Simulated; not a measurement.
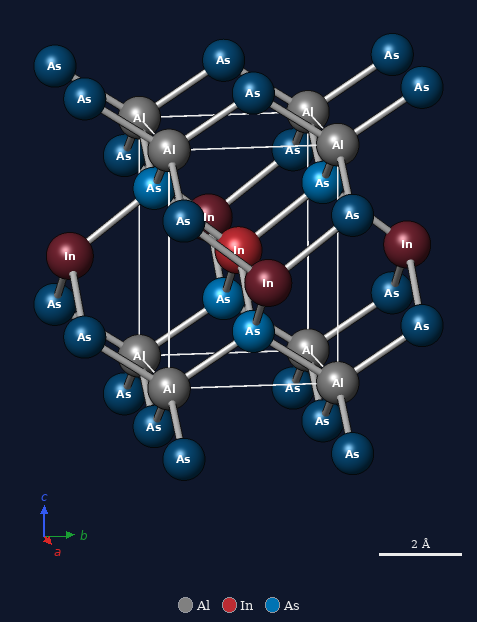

**Figure 1.** The input geometry (ball-and-stick view of the cell of the calculation, seen slightly off an axis; neighbours outside the cell are drawn fainter). Near neighbours in the crystal (not all of them lie inside the picture): Al has 4 As at 2.50 Å; In has 4 As at 2.65 Å; As has 2 Al at 2.50 Å and 2 In at 2.65 Å.

Single-point calculation, with input and output: AlInAs2

AlInAs2 (4 atoms in the cell), computed with DFT, PBE, plane waves, PAW, no spin polarisation.

The structure was made by swapping elements on the sites of another compound; it need not be a known phase.

The input
```yaml
crystal:
  lattice:
    - [4.2031541121, 0.0, 0.0]
    - [0.0, 4.2031541121, 0.0]
    - [0.0, 0.0, 5.9608999725]
  atoms:
    - { symbol: Al, position: [0.0, 0.0, 0.0] }
    - { symbol: In, position: [0.5, 0.5, 0.5] }
    - { symbol: As, position: [0.0, 0.5, 0.2282221363] }
    - { symbol: As, position: [0.5, 0.0, 0.7717778637] }
basis:
  ecutwfc: 420
kpoints:
  mp_grid: { grid: [8, 8, 6] }
hamiltonian:
  xc: pbe
scf:
  occupations: { method: gaussian, width: 0.02 }
  mixing: { preconditioner: none }
output:
  forces: true
  eigenvalues: true
  stress: true
```

Machine: 1 thread of Intel Xeon (Granite Rapids), 64 GiB of memory available, shared host.

Launch command:
```bash
dft run input.yaml --threads 1 --pin off --max-ram 2560MiB --backend cpu --events-out ev --progress --plain --runs-dir out
```

What the program printed
```
Engine: dft, x86_64-unknown-linux-gnu
Pseudopotentials: kind: paw
Pseudopotential: Al, paw, valence charge 3, recommended cutoff 420 eV (normal), Al.paw
Pseudopotential: In, paw, valence charge 13, recommended cutoff 420 eV (normal), In.paw
Pseudopotential: As, paw, valence charge 15, recommended cutoff 420 eV (normal), As.paw
Functional definition: PBE
  parameter kappa = 0.804
  parameter beta = 0.06672455060314922
  exchange = pbe_x(kappa = kappa, mu = beta*pi^2/3)
  correlation = pbe_c(beta = beta)
Crystal: 4 atoms, lattice volume = 105.308 Å³
Basis set: ecut = 420 eV, 2007 PW (Γ), exchange–correlation on 60×60×80 points (8 copies of the dense FFT grid, shifted against one another)
Bands: 28, of which v1, the nominal top of the filled ones, is band 23 counted from 1 (22 counted from 0)
Symmetry: 8 space group operations
Space group: P-4m2 (ITA 115), of the structure as read, at distance tolerance 4.7e-5 Å
k-points: 60 of 384 (time reversal used)
Non-local potential: Al, projectors of the file, l = 0: 2, l = 1: 2, l = 2: 1
Non-local potential: In, projectors of the file, l = 0: 2, l = 1: 2, l = 2: 2, l = 3: 2
Non-local potential: As, projectors of the file, l = 0: 2, l = 1: 2, l = 2: 3, l = 3: 1
PAW form: soft (Blöchl's): semilocal exchange-correlation on the pseudo side does not see the compensation charge
PAW one-centre angular grid: Al, 110 points (default); XC on 64 Gauss nodes
PAW one-centre angular grid: In, 590 points (default); XC on 64 Gauss nodes
PAW one-centre angular grid: As, 590 points (default); XC on 64 Gauss nodes
Initial density: superposition of atomic densities (neutral atoms: chi_scale 0, normalization atom), corrected by the library's trained network
Initial wavefunctions: pseudopotential atomic-orbital guess
Functional: x = pbe(κ = 0.804, μ = 0.2195149727645171), c = pbe(β = 0.06672455060314922)
SCF iter   1: F=—  HF=-15849.024767 eV  |F-HF|=—  |Δ(HF+E_count)|=         —  Δρ=2.01e-3  dr2=8.44e-3  ethr=1.77e-3  ⟨swp⟩=7.1  Hψ=7740  notcnv=0
SCF iter   2: F=—  HF=-15849.021087 eV  |F-HF|=—  |Δ(HF+E_count)|=   3.68e-3  Δρ=7.92e-4  dr2=7.34e-4  ethr=1.83e-5  ⟨swp⟩=2.0  Hψ=3182  notcnv=0  defer=60
SCF iter   3: F=—  HF=-15849.021010 eV  |F-HF|=—  |Δ(HF+E_count)|=   7.75e-5  Δρ=2.73e-4  dr2=1.21e-4  ethr=1.59e-6  ⟨swp⟩=2.0  Hψ=2427  notcnv=0
automatic band count: iteration 3 solves 27 bands in place of 28: the levels show a gap, and the empty bands left out lie too high to hold charge; the band table lists the bands solved (type scf.n_extra_bands for more)
SCF iter   4: F=—  HF=-15849.021043 eV  |F-HF|=—  |Δ(HF+E_count)|=   3.30e-5  Δρ=1.15e-4  dr2=3.60e-5  ethr=2.62e-7  ⟨swp⟩=2.0  Hψ=2080  notcnv=0
SCF iter   5: F=—  HF=-15849.021122 eV  |F-HF|=—  |Δ(HF+E_count)|=   7.95e-5  Δρ=5.34e-5  dr2=2.25e-6  ethr=7.82e-8  ⟨swp⟩=2.0  Hψ=1957  notcnv=0
SCF iter   6: F=-15849.021125 eV  HF=-15849.021125 eV  |F-HF|=5.36e-8  |Δ(HF+E_count)|=   2.76e-6  Δρ=1.05e-5  dr2=6.75e-8  ethr=2.17e-10  ⟨swp⟩=3.7  Hψ=7614  notcnv=0
SCF 1 converged in 6 iterations: F = -15849.021125 eV  dr2 = 6.75e-8
  greatest PAW one-centre occupation: 0.999 electrons in one spin orbital (limit 2), on the As atom at site 3 (counted from 0), in its partial waves of l = 2
SCF converged after 6 iterations
Free energy (F): -15849.021125 eV
Harris-Foulkes:  -15849.021125 eV  (|F-HF|=5.36e-8)
Internal energy: -15849.021125 eV  (E = F + TS)
E sigma→0 (E₀):  -15849.021125 eV
Fermi energy:    6.924695 eV
--- Per-component energies (eV) ---
  E_band       = -602.582138
  E_kinetic    = 471.116625
  E_local      = -5576.069627  (includes V_loc(G=0)·N_el)
  E_nonlocal   = -963.460129
  E_hartree    = 2798.087046
  E_xc         = -412.461744
  E_vxc        = -285.514302  (∫ρ·V_xc dr)
  E_paw        = -8293.770633  (= ΣΔE_a)
  E_vpaw       = 155.161355  (= ΣTr[D̂ρ^β])
  E_aug_tail   = 0.000041  (compensation charges beyond the density's cutoff)
  E_ewald      = -3872.462702
  E_smearing   = -0.000000  (= −TS)
  E_closure    = -0.000000  (closes the sum)
  Σ components = -15849.021125   (vs F -15849.021125, Δ=0.00e0)
--- Forces (eV/Å), atoms counted from 1 ---
  atom   1  Al    -0.00000000     0.00000000     0.00000000
  atom   2  In    -0.00000000     0.00000000     0.00000000
  atom   3  As     0.00000000     0.00000000    -0.00537676
  atom   4  As     0.00000000     0.00000000     0.00537676
  max |Σ_I F_I| component: 7.81e-17 eV/Å
--- Stress (GPa, compression-positive) ---
       -0.044194       0.000000       0.000000
        0.000000      -0.044194       0.000000
       -0.000000       0.000000      -0.051536
  P = ⅓ Tr σ = -0.0466 GPa (-0.466 kbar)
--- Band table (eV; the first three rows and the last of 60) ---
  k-point 0: bands = ["-28.0416", "-28.0416", "-28.0387", "-28.0384", "-28.0250", "-28.0250", "-28.0231", "-28.0224", "-28.0200", "-28.0199", "-7.5688", "-7.4431", "-7.4431", "-7.3847", "-7.3706", "-4.9555", "-3.1447", "1.1588", "4.4346", "4.4346", "6.3947", "6.6855", "6.6855", "7.1634", "8.4518", "8.7801", "10.7054"]
  k-point 1: bands = ["-28.0416", "-28.0416", "-28.0387", "-28.0384", "-28.0250", "-28.0250", "-28.0230", "-28.0225", "-28.0200", "-28.0199", "-7.5704", "-7.4433", "-7.4433", "-7.3840", "-7.3706", "-4.8693", "-3.3308", "1.4439", "4.5234", "4.5234", "5.5075", "6.4566", "6.4566", "7.9278", "8.6055", "9.0032", "10.4323"]
  k-point 2: bands = ["-28.0416", "-28.0416", "-28.0386", "-28.0384", "-28.0250", "-28.0250", "-28.0230", "-28.0225", "-28.0199", "-28.0199", "-7.5735", "-7.4437", "-7.4437", "-7.3826", "-7.3705", "-4.6198", "-3.7566", "2.1523", "4.3789", "4.7659", "4.7659", "5.9771", "5.9771", "8.4881", "9.0878", "9.6046", "9.8981"]
  k-point 59: bands = ["-28.0420", "-28.0414", "-28.0378", "-28.0378", "-28.0257", "-28.0247", "-28.0231", "-28.0231", "-28.0192", "-28.0192", "-7.5415", "-7.5415", "-7.4069", "-7.4048", "-7.3567", "-3.1029", "-3.1029", "1.3229", "1.4791", "3.6473", "3.8573", "3.9806", "3.9806", "10.9936", "10.9936", "10.9969", "11.6495"]
```

Key numbers

| quantity | value |
| --- | --- |
| outcome | converged |
| space group (tolerance 0.01 Å) | P-4m2 (115) |
| electrons treated | 46 |
| free energy | −15849.0211 eV |
| Fermi energy | 6.925 eV |
| gap on the k-point mesh | 0.48 eV |
| pressure | −0.05 GPa |
| largest force (length of the vector) | 0.005 eV/Å |
| wall time | 6.6 s |
| peak memory | 0.43 GiB |

Remarks

Settings chosen away from the usual ones: scf.mixing.preconditioner set to none.
